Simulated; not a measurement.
A series of calculations on C

## 1. Relaxation

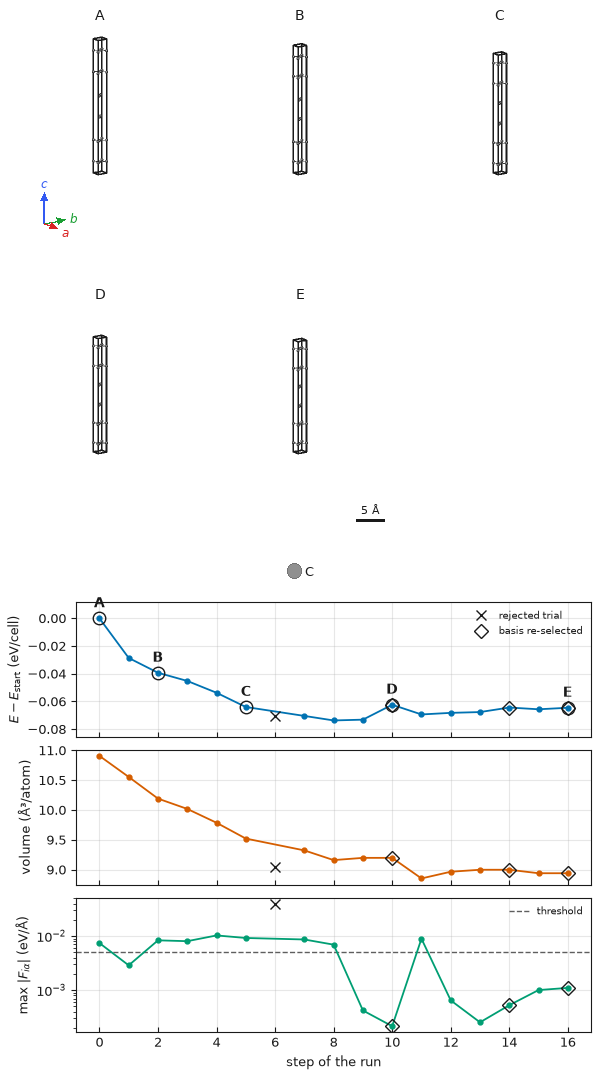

Frames of a relaxation of a crystal of C (set up in R-3m), marked on the history of the run. The picture is a ball-and-stick view of the conventional cell (3 times the calculation's cell), seen slightly off an axis. Lengths and directions refer to the drawn axes.

All numbers below come from DFT LDA, scalar-relativistic, plane waves, PAW.

Input
```yaml
crystal:
  lattice:
    - [1.2331880975, 0.7119814801, 8.2826151019]
    - [-1.2331880975, 0.7119814801, 8.2826151019]
    - [0.0, -1.4239629602, 8.2826151019]
  atoms:
    - { symbol: C, position: [0.91282692, 0.91282692, 0.91282692] }
    - { symbol: C, position: [0.24614994, 0.24614994, 0.24614994] }
    - { symbol: C, position: [0.75385006, 0.75385006, 0.75385006] }
    - { symbol: C, position: [0.08717308, 0.08717308, 0.08717308] }
basis:
  ecutwfc: 420
kpoints:
  mp_grid: { grid: [18, 18, 18] }
hamiltonian:
  xc: lda
scf:
  occupations: { method: gaussian, width: 0.01 }
output:
  forces: true
  stress: true
  eigenvalues: true
relax:
  adjacent_minimum: "off"
  f_tol: 0.005
  max_steps: 80
  cell: { stress_tol: 0.05 }
```

Command:
```bash
dft run input.yaml --threads 1 --pin off --max-ram 2560MiB --backend cpu --events-out ev --progress --plain --runs-dir out
```

Q: What happens along the run?

A: After 12 accepted moves (16 points after the start) the energy has fallen by 64.5 meV per cell of the calculation. The largest force component goes from 0.0074 to 0.0011 eV/Å. Pressure: −6.15 GPa at the start and −0.02 GPa at the end. The line search rejected the trial step at point 6 of the run, counted from 0. The SCF was repeated 3 times at an unchanged geometry on a basis and grid sized afresh for the cell, which shifted the energy by 10.8 meV per cell of the calculation at most. The largest moves relative to the cell, 0.14 Å, are those of C1, C2, C3 and C4. C4 goes along −c. The volume changes by −18.0 %, with a = b 2.466 → 2.445 Å (−0.9 %), c 24.848 → 20.727 Å (−16.6 %). Near-neighbour distances that change, for instance: C1–C2 1.424 → 1.412 Å. The space group stays R-3m (No. 166). The run took 6.1 min on 1 thread of Arm Neoverse V1, on a shared host, peak memory 0.56 GiB. Energy changes below include the shifts from bases selected anew. From step 0 to 2: C atoms move most (0.06 Å), volume −6.6 %, energy −39.3 meV per cell of the calculation. From step 2 to 5: C atoms move most (0.19 Å), volume −6.6 %, energy −24.7 meV per cell of the calculation. From step 5 to 10: C atoms move most (0.02 Å), volume −3.4 %, energy +1.6 meV per cell of the calculation. From step 10 to 16: volume −2.8 %, energy −2.2 meV per cell of the calculation.

```
step  E − E(0), meV/atom  largest force component, eV/Å  pressure, GPa  volume, Å³/atom                      note
   0                0.00                         0.0074          -6.15           10.908                          
   1               -7.15                         0.0029          -2.09           10.555                          
   2               -9.82                         0.0083           0.40           10.192                          
   3              -11.29                         0.0081           0.75           10.019                          
   4              -13.43                         0.0103           1.01            9.787                          
   5              -15.99                         0.0092           1.28            9.522                          
   6              -17.57                         0.0398           0.57            9.039                  rejected
   7              -17.60                         0.0087          -0.39            9.323                          
   8              -18.42                         0.0069           0.02            9.161                          
   9              -18.28                         0.0004           0.01            9.199                          
  10              -15.59                         0.0002          -0.45            9.199  same geometry, new basis
  11              -17.34                         0.0090           0.23            8.854                          
  12              -17.05                         0.0006           0.05            8.966                          
  13              -16.91                         0.0003           0.00            8.999                          
  14              -16.09                         0.0005          -0.09            8.999  same geometry, new basis
  15              -16.41                         0.0010           0.00            8.941                          
  16              -16.13                         0.0011          -0.02            8.941  same geometry, new basis
```

Limits of the set-up: without a dispersion correction the spacing of layers or molecules that only dispersion holds together is unreliable.

## 2. A change

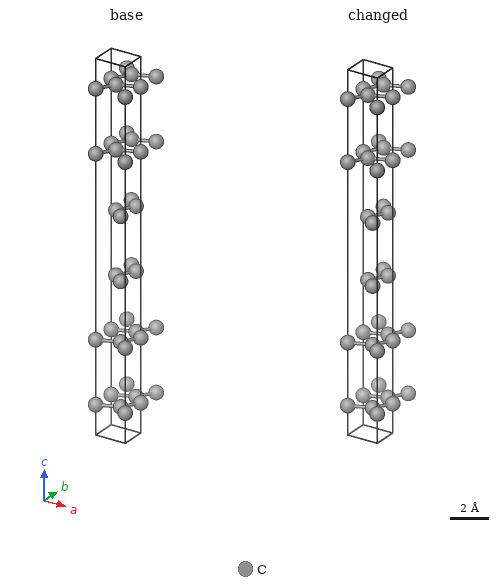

Left: crystalline C (set up in R-3m). Right: the same structure after one change, at the same scale. The picture is a ball-and-stick view of the cell of the calculation, repeated 1 × 2 × 1 with one cell outlined, seen from a free direction.

All numbers below come from DFT LDA, scalar-relativistic, plane waves, PAW. (plane-wave cutoff 420 eV; k-point mesh 18 × 18 × 2; occupations gaussian; smearing width 0.01 eV; no spin polarisation)

**Which change leads from the left to the right?**

Strain along c alone, −3.0 %, is applied. The other axes are held and the atoms relaxed.

**And its effect?**

The drawn cell changes as follows: a = b unchanged at 2.445 Å, c 20.727 → 20.105 Å (−3.0 %); the volume changes by −3.0 %. No atom moves by more than 0.005 Å relative to the cell. The space group stays R-3m (No. 166). The energy changes by less than 1 meV per atom. Pressure: 0.0 GPa before, 0.2 GPa after. The principal stresses (compression positive) are 0.9 GPa along c and −0.1 GPa across it.

Limits of the set-up: without a dispersion correction the spacing of layers or molecules that only dispersion holds together is unreliable.

## 3. Series

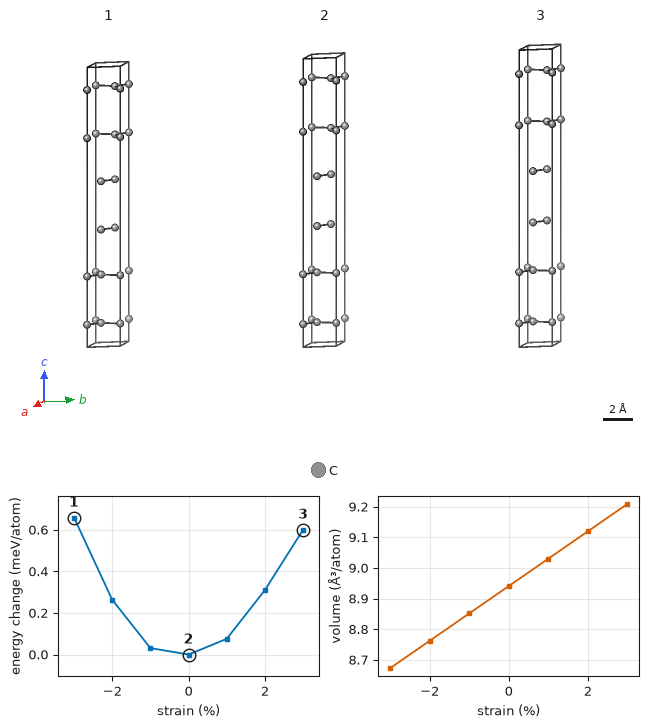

Members of a series of calculations on a crystal of C (set up in R-3m), marked on the first curve. Style: ball-and-stick. Shown: the cell of the calculation, slightly off an axis.

Theory: DFT LDA, scalar-relativistic, plane waves, PAW. (plane-wave cutoff 420 eV; k-point mesh 18 × 18 × 2; occupations gaussian; smearing width 0.01 eV; no spin polarisation)

### Which kind of strain is it, and how does the structure respond?

Strain along c alone, the other axes held, atoms relaxed. 1 (strain −3.0 %): energy change 0.7 meV/atom, volume 8.67 Å³ per atom. 2 (strain 0.0 %): energy change 0.0 meV/atom, volume 8.94 Å³ per atom. 3 (strain 3.0 %): energy change 0.6 meV/atom, volume 9.21 Å³ per atom. The rest compares 1 with 3. Cell: a = b unchanged at 2.445 Å, c 20.105 → 21.349 Å (+6.2 %). Volume +6.2 %. 

Limits of the set-up: without a dispersion correction the spacing of layers or molecules that only dispersion holds together is unreliable.
